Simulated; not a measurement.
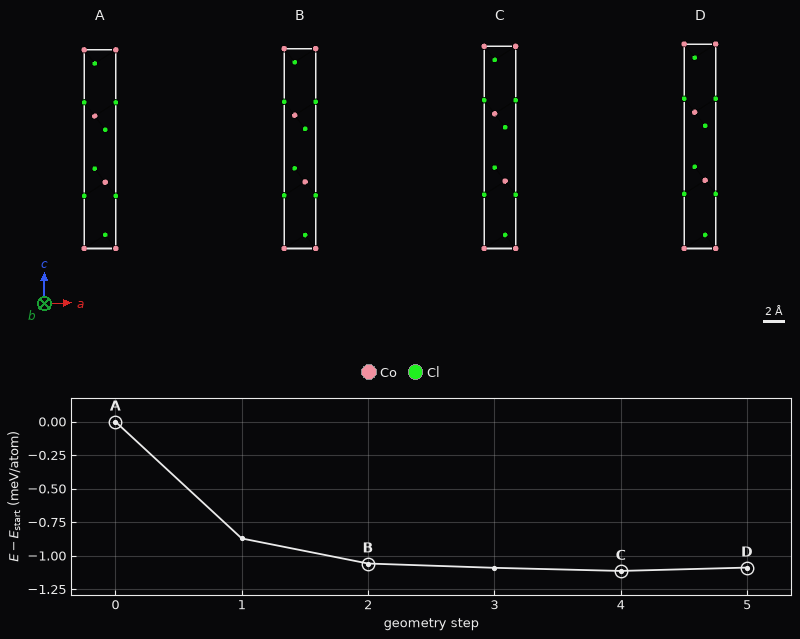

Frames of a relaxation of crystalline CoCl2 (a generated structure, set up in R-3m), marked on the history of the run. Style: ball-and-stick. Shown: the conventional cell (3 times the calculation's cell), along the b axis. Lengths and directions refer to the drawn axes.

Case: Mg → Co on all its sites, cell and atoms relaxed.

The calculation used DFT PBE, scalar-relativistic, plane waves, PAW. Settings: plane-wave cutoff 420 eV; k-point mesh 12 × 12 × 12; occupations gaussian; smearing width 0.02 eV; collinear spin; cell and atoms relaxed; force threshold 0.01 eV/Å; at most 60 steps.

> What happens along the run?

The run was cut off at its time limit before it had confirmed the relaxation, so the last structure need not be the relaxed one. The largest moves relative to the cell, 0.048 Å, are those of Cl atoms. Co stays in place. Cell: a = b 3.570 → 3.552 Å (−0.5 %), c 19.433 → 20.000 Å (+2.9 %). Volume +1.9 %. Near-neighbour distances that change, for instance: Cl–Co 2.454 → 2.441 Å. The space group stays R-3m (No. 166). The energy falls by 1.1 meV per atom in 5 geometry steps. Largest force component: 0.12 eV/Å at the start, 0.0015 eV/Å at the end. Pressure: −0.73 GPa at the start and 0.01 GPa at the end. The run took of the order of 5 core-minutes on a shared host. From step 0 to 2: Cl atoms move most (0.02 Å), volume −0.2 %, energy −1.1 meV per atom. From step 2 to 4: volume +1.0 %, energy −0.1 meV per atom. From step 4 to 5: volume +1.1 %, energy +0.0 meV per atom.

```csv
step,"E − E(0), meV/atom","largest force component, eV/Å","pressure, GPa","volume, Å³/atom"
0,0.00,0.1228,-0.73,23.831
1,-0.87,0.0222,-0.23,23.819
2,-1.06,0.0076,0.03,23.774
3,-1.09,0.0063,0.07,23.801
4,-1.11,0.0015,0.01,24.011
5,-1.09,0.0015,0.01,24.274
```
